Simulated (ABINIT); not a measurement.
## SrCl₂: optical-spectrum calculation (part 2 of 2)

The same run, continued: SrCl₂ (Fm-3m, 3 atoms in the cell); Kohn-Sham DFT of a periodic cell, PBEsol, PseudoDojo NC SR PBEsol v0.4.1 standard, no spin polarisation (ABINIT 10.8.3); cutoff 761.92 eV, 6×6×6 k-mesh, fixed occupations. The structure derives from an entry of the Crystallography Open Database.

Geometry of the input (Å; fractional positions):
```
0.0000  3.4884  3.4884
3.4884  0.0000  3.4884
3.4884  3.4884  0.0000
Sr 0.0000  0.0000  0.0000
Cl 0.7500  0.7500  0.7500
Cl 0.2500  0.2500  0.2500
```

### Output, continued
```
--- !ResultsGS
iteration_state: {dtset: 1, }
comment   : Summary of ground state results
lattice_vectors:
- [  0.0000000,   6.5920261,   6.5920261, ]
- [  6.5920261,   0.0000000,   6.5920261, ]
- [  6.5920261,   6.5920261,   0.0000000, ]
lattice_lengths: [   9.32253,    9.32253,    9.32253, ]
lattice_angles: [ 60.000,  60.000,  60.000, ] # degrees, (23, 13, 12)
lattice_volume:   5.7291047E+02
convergence: {deltae: -1.620E-12, res2:  8.089E-13, residm:  1.150E-17, diffor: null, }
etotal    :  -6.71932988E+01
entropy   :   0.00000000E+00
fermie    :   5.76290920E-02
cartesian_stress_tensor: # hartree/bohr^3
- [  4.37256634E-05,   0.00000000E+00,   0.00000000E+00, ]
- [  0.00000000E+00,   4.37256634E-05,   0.00000000E+00, ]
- [  0.00000000E+00,   0.00000000E+00,   4.37256634E-05, ]
pressure_GPa:  -1.2865E+00
xred      :
- [  0.0000E+00,   0.0000E+00,   0.0000E+00, Sr]
- [  7.5000E-01,   7.5000E-01,   7.5000E-01, Cl]
- [  2.5000E-01,   2.5000E-01,   2.5000E-01, Cl]
cartesian_forces: # hartree/bohr
- [ -1.70195853E-29,  -3.40391706E-30,   1.70195853E-29, ]
- [  1.87215438E-29,   1.70195853E-30,  -8.50979264E-30, ]
- [ -1.70195853E-30,   1.70195853E-30,  -8.50979264E-30, ]
force_length_stats: {min:   8.84363593E-30, max:   2.43088300E-29, mean:   1.79292055E-29, }
...

 Integrated electronic density in atomic spheres:
 ------------------------------------------------
 Atom  Sphere_radius  Integrated_density
    1        2.00000          6.73321964
    2        2.00000          5.09997296
    3        2.00000          5.09997296
================================================================================

 ----iterations are completed or convergence reached----

 Mean square residual over all n,k,spin=   34.232E-19; max=  11.503E-18
 reduced coordinates (array xred) for    3 atoms
       0.000000000000      0.000000000000      0.000000000000
       0.750000000000      0.750000000000      0.750000000000
       0.250000000000      0.250000000000      0.250000000000
 rms dE/dt=  1.2290E-28; max dE/dt=  1.3463E-28; dE/dt below (all hartree)
    1       0.000000000000      0.000000000000      0.000000000000
    2       0.000000000000     -0.000000000000     -0.000000000000
    3       0.000000000000      0.000000000000     -0.000000000000

 cartesian coordinates (angstrom) at end:
    1      0.00000000000000     0.00000000000000     0.00000000000000
    2      5.23252500000000     5.23252500000000     5.23252500000000
    3      1.74417500000000     1.74417500000000     1.74417500000000

 cartesian forces (hartree/bohr) at end:
    1     -0.00000000000000    -0.00000000000000     0.00000000000000
    2      0.00000000000000     0.00000000000000    -0.00000000000000
    3     -0.00000000000000     0.00000000000000    -0.00000000000000
 frms,max,avg= 1.1029952E-29 1.8721544E-29   0.000E+00  0.000E+00  0.000E+00 h/b

 cartesian forces (eV/Angstrom) at end:
    1     -0.00000000000000    -0.00000000000000     0.00000000000000
    2      0.00000000000000     0.00000000000000    -0.00000000000000
    3     -0.00000000000000     0.00000000000000    -0.00000000000000
 frms,max,avg= 5.6718293E-28 9.6270049E-28   0.000E+00  0.000E+00  0.000E+00 e/A
 length scales=  1.889726125908  1.889726125908  1.889726125908 bohr
              =  1.000000000000  1.000000000000  1.000000000000 angstroms
 Fermi (or HOMO) energy (hartree) =   0.05763   Average Vxc (hartree)=  -0.31829
 Eigenvalues (hartree) for nkpt=  28  k points:
 kpt#   1, nband= 12, wtk=  0.02778, kpt= -0.0833 -0.1667  0.0000 (reduced coord)
  -1.14407   -0.48619   -0.48322   -0.48321   -0.42292   -0.39877   -0.01770   -0.01741
  -0.00971    0.02954    0.04546    0.04619
 prteigrs : prtvol=0 or 1, do not print more k-points.

--- !EnergyTerms
iteration_state     : {dtset: 1, }
comment             : Components of total free energy in Hartree
kinetic             :  2.03117865378813E+01
hartree             :  1.16217481487010E+01
xc                  : -1.72523678138122E+01
Ewald energy        : -4.69938437862011E+01
psp_core            :  1.27244673442061E+00
local_psp           : -4.57606411417734E+01
non_local_psp       :  9.60757247399883E+00
total_energy        : -6.71932988467849E+01
total_energy_eV     : -1.82842280806149E+03
band_energy         : -6.69241216570005E+00
...

 Cartesian components of stress tensor (hartree/bohr^3)
  sigma(1 1)=  4.37256634E-05  sigma(3 2)=  0.00000000E+00
  sigma(2 2)=  4.37256634E-05  sigma(3 1)=  0.00000000E+00
  sigma(3 3)=  4.37256634E-05  sigma(2 1)=  0.00000000E+00

-Cartesian components of stress tensor (GPa)         [Pressure= -1.2865E+00 GPa]
- sigma(1 1)=  1.28645343E+00  sigma(3 2)=  0.00000000E+00
- sigma(2 2)=  1.28645343E+00  sigma(3 1)=  0.00000000E+00
- sigma(3 3)=  1.28645343E+00  sigma(2 1)=  0.00000000E+00

================================================================================
== DATASET  2 ==================================================================

--- !DatasetInfo
iteration_state: {dtset: 2, }
dimensions: {natom: 3, nkpt: 28, mband: 22, nsppol: 1, nspinor: 1, nspden: 1, mpw: 4070, }
cutoff_energies: {ecut:  28.0, pawecutdg:  -1.0, }
electrons: {nelect:   2.40000000E+01, charge:   0.00000000E+00, occopt:   1.00000000E+00, tsmear:   1.00000000E-02, }
meta: {optdriver: 0, ionmov: 0, optcell: 0, iscf: -2, paral_kgb: 0, }
...

 mkfilename : getden/=0, take file _DEN from output of DATASET   1.

 Real(R)+Recip(G) space primitive vectors, cartesian coordinates (Bohr,Bohr^-1):
 R(1)=  0.0000000  6.5920261  6.5920261  G(1)= -0.0758492  0.0758492  0.0758492
 R(2)=  6.5920261  0.0000000  6.5920261  G(2)=  0.0758492 -0.0758492  0.0758492
 R(3)=  6.5920261  6.5920261  0.0000000  G(3)=  0.0758492  0.0758492 -0.0758492
 Unit cell volume ucvol=  5.7291047E+02 bohr^3
 Angles (23,13,12)=  6.00000000E+01  6.00000000E+01  6.00000000E+01 degrees

 getcut: wavevector=  0.0000  0.0000  0.0000  ngfft=  48  48  48
         ecut(hartree)=     28.000   => boxcut(ratio)=   2.16154
--------------------------------------------------------------------------------

================================================================================
 Non-SCF case, kpt    1 ( -0.08333 -0.16667  0.00000), residuals and eigenvalues=
  5.45E-13  8.78E-13  3.54E-13  3.19E-13  2.70E-13  7.26E-13  7.25E-13  5.42E-13
  8.77E-13  2.40E-13  6.93E-13  6.17E-13  5.67E-13  6.41E-13  4.24E-13  3.75E-13
  6.83E-13  6.64E-13  3.36E-13  6.54E-13  2.35E-12  2.49E-06
 -1.1441E+00 -4.8619E-01 -4.8322E-01 -4.8321E-01 -4.2292E-01 -3.9877E-01
 -1.7702E-02 -1.7412E-02 -9.7093E-03  2.9540E-02  4.5458E-02  4.6192E-02
  2.6818E-01  2.8649E-01  2.8731E-01  3.5610E-01  3.6767E-01  3.8366E-01
  3.9650E-01  4.2533E-01  4.2776E-01  5.4081E-01
 prteigrs : prtvol=0 or 1, do not print more k-points.

--- !ResultsGS
iteration_state: {dtset: 2, }
comment   : Summary of ground state results
lattice_vectors:
- [  0.0000000,   6.5920261,   6.5920261, ]
- [  6.5920261,   0.0000000,   6.5920261, ]
- [  6.5920261,   6.5920261,   0.0000000, ]
lattice_lengths: [   9.32253,    9.32253,    9.32253, ]
lattice_angles: [ 60.000,  60.000,  60.000, ] # degrees, (23, 13, 12)
lattice_volume:   5.7291047E+02
convergence: {deltae:  0.000E+00, res2:  0.000E+00, residm:  9.955E-13, diffor:  0.000E+00, }
etotal    :  -6.71932988E+01
entropy   :   0.00000000E+00
fermie    :   5.76290920E-02
cartesian_stress_tensor: null
pressure_GPa: null
xred      :
- [  0.0000E+00,   0.0000E+00,   0.0000E+00, Sr]
- [  7.5000E-01,   7.5000E-01,   7.5000E-01, Cl]
- [  2.5000E-01,   2.5000E-01,   2.5000E-01, Cl]
cartesian_forces: null
force_length_stats: {min: null, max: null, mean: null, }
...

 Integrated electronic density in atomic spheres:
 ------------------------------------------------
 Atom  Sphere_radius  Integrated_density
    1        2.00000          6.73321964
    2        2.00000          5.09997296
    3        2.00000          5.09997296
================================================================================

 ----iterations are completed or convergence reached----

 Mean square residual over all n,k,spin=   55.728E-14; max=  99.554E-14
 reduced coordinates (array xred) for    3 atoms
       0.000000000000      0.000000000000      0.000000000000
       0.750000000000      0.750000000000      0.750000000000
       0.250000000000      0.250000000000      0.250000000000

 cartesian coordinates (angstrom) at end:
    1      0.00000000000000     0.00000000000000     0.00000000000000
    2      5.23252500000000     5.23252500000000     5.23252500000000
    3      1.74417500000000     1.74417500000000     1.74417500000000
 length scales=  1.889726125908  1.889726125908  1.889726125908 bohr
              =  1.000000000000  1.000000000000  1.000000000000 angstroms
 Eigenvalues (hartree) for nkpt=  28  k points:
 kpt#   1, nband= 22, wtk=  0.02778, kpt= -0.0833 -0.1667  0.0000 (reduced coord)
  -1.14407   -0.48619   -0.48322   -0.48321   -0.42292   -0.39877   -0.01770   -0.01741
  -0.00971    0.02954    0.04546    0.04619    0.26818    0.28649    0.28731    0.35610
   0.36767    0.38366    0.39650    0.42533    0.42776    0.54081
 prteigrs : prtvol=0 or 1, do not print more k-points.

================================================================================
== DATASET  3 ==================================================================

--- !DatasetInfo
iteration_state: {dtset: 3, }
dimensions: {natom: 3, nkpt: 28, mband: 18, nsppol: 1, nspinor: 1, nspden: 1, mpw: 4070, }
cutoff_energies: {ecut:  28.0, pawecutdg:  -1.0, }
electrons: {nelect:   2.40000000E+01, charge:   0.00000000E+00, occopt:   1.00000000E+00, tsmear:   1.00000000E-02, }
meta: {optdriver: 8, wfk_task: 7, }
...

 mkfilename : getwfk/=0, take file _WFK from output of DATASET   2.

--------------------------------------------------------------------------------

 Computation of velocity matrix elements (DDK)

 Parameters extracted from the Abinit header:
    ecut:     28.0
    nkpt:    864
    mband:   22
    nsppol:  1
    nspinor: 1
    useylm:  0
    inclvkb: 2
    bmin: 1, bmax: 22
    Computing diagonal and off-diagonal matrix elements
    Between band index bmin: 1, bmax: 22

== END DATASET(S) ==============================================================
================================================================================

 -outvars: echo values of variables after computation  --------
            acell      1.8897261259E+00  1.8897261259E+00  1.8897261259E+00 Bohr
           etotal1    -6.7193298847E+01
           etotal3     0.0000000000E+00
            fcart1    -1.7019585288E-29 -3.4039170577E-30  1.7019585288E-29
                       1.8721543817E-29  1.7019585288E-30 -8.5097926442E-30
                      -1.7019585288E-30  1.7019585288E-30 -8.5097926442E-30
            fcart3     0.0000000000E+00  0.0000000000E+00  0.0000000000E+00
                       0.0000000000E+00  0.0000000000E+00  0.0000000000E+00
                       0.0000000000E+00  0.0000000000E+00  0.0000000000E+00
            rprim      0.0000000000E+00  3.4883500000E+00  3.4883500000E+00
                       3.4883500000E+00  0.0000000000E+00  3.4883500000E+00
                       3.4883500000E+00  3.4883500000E+00  0.0000000000E+00
           strten1     4.3725663409E-05  4.3725663409E-05  4.3725663409E-05
                       0.0000000000E+00  0.0000000000E+00  0.0000000000E+00
           strten3     0.0000000000E+00  0.0000000000E+00  0.0000000000E+00
                       0.0000000000E+00  0.0000000000E+00  0.0000000000E+00
           xangst      0.0000000000E+00  0.0000000000E+00  0.0000000000E+00
                       5.2325250000E+00  5.2325250000E+00  5.2325250000E+00
                       1.7441750000E+00  1.7441750000E+00  1.7441750000E+00
             xred      0.0000000000E+00  0.0000000000E+00  0.0000000000E+00
                       7.5000000000E-01  7.5000000000E-01  7.5000000000E-01
                       2.5000000000E-01  2.5000000000E-01  2.5000000000E-01
 Calculation completed.
```

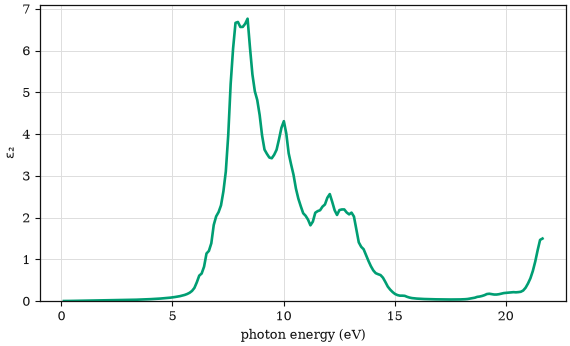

*Imaginary part of the dielectric function (first component that the program prints).*

The highest peak, 6.8, lies at 8.38 eV.

### Key numbers

| quantity | value |
| --- | --- |
| outcome | converged |
| space group (tolerance 0.01 Å) | Fm-3m (225) |
| electrons treated | 24 |
| free energy | −1828.4228 eV |
| Fermi energy of the self-consistent step | 1.568 eV |
| pressure | −1.29 GPa |
| largest force (length of the vector) | under 0.001 eV/Å |
| hardware | 1 thread of Arm Neoverse V2, 24 GiB of memory available, shared host |
| wall time | 3.1 min |
| peak memory | 1.3 GiB |

### Remarks

Points of doubt noted for this run: cutoff too low for stress.
